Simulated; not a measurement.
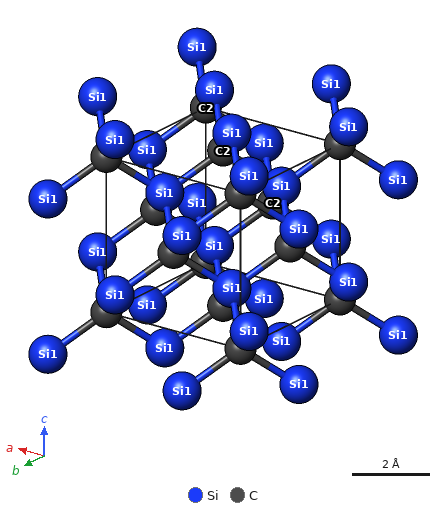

This is the input geometry for a relaxation of crystalline SiC (set up in F-43m). A ball-and-stick model of the conventional cell (4 times the calculation's cell), seen from a free direction. Lengths and directions refer to the drawn axes.

Level of theory: DFT PBE, scalar-relativistic, plane waves, PAW.

The input:
```yaml
crystal:
  lattice:
    - [0.0, 2.1769966238, 2.1769966238]
    - [2.1769966238, 0.0, 2.1769966238]
    - [2.1769966238, 2.1769966238, 0.0]
  atoms:
    - { symbol: Si, position: [0.25, 0.25, 0.25] }
    - { symbol: C, position: [0.0, 0.0, 0.0] }
basis:
  ecutwfc: 420
kpoints:
  mp_grid: { grid: [10, 10, 10] }
hamiltonian:
  xc: pbe
scf:
  occupations: { method: gaussian, width: 0.02 }
output:
  forces: true
  stress: true
  eigenvalues: true
  write_density: true
  write_potential: true
  elf: true
  volumetric_format: npy
relax:
  adjacent_minimum: "off"
  f_tol: 0.005
  max_steps: 80
  cell: { stress_tol: 0.05 }
```

Run as
```bash
dft run input.yaml --threads 8 --pin off --max-ram 16384MiB --backend cpu --events-out ev --progress --plain --runs-dir out
```

> Where does the relaxation end?

Over 3 accepted moves (5 points after the start) the energy falls by 2.2 meV per atom. All forces vanish by symmetry, so only the cell relaxes. The pressure goes from 3.90 to 0.00 GPa. At 2 points the geometry stayed and the basis and grid were re-selected for the new cell (energy shift of 0.3 meV per atom at most each time). The atoms keep their places relative to the cell (all moves are under 0.005 Å). The volume changes by +1.8 %, with a = b = c 4.354 → 4.380 Å (+0.6 %). Among the contacts that change: Si1–C2 1.885 → 1.896 Å. The space group stays F-43m (No. 216). The run took 1.4 s on 8 threads of Arm Neoverse V2, with other jobs on the host, peak memory 0.3 GiB.

Step by step:

```csv
step,"E − E(0), meV/atom","pressure, GPa","volume, Å³/atom",note
0,0.00,3.90,10.317,
1,-1.52,1.81,10.413,
2,-1.86,0.04,10.497,
3,-2.18,0.10,10.497,"same geometry, new basis"
4,-2.18,0.00,10.501,
5,-2.21,0.00,10.501,"same geometry, new basis"
```
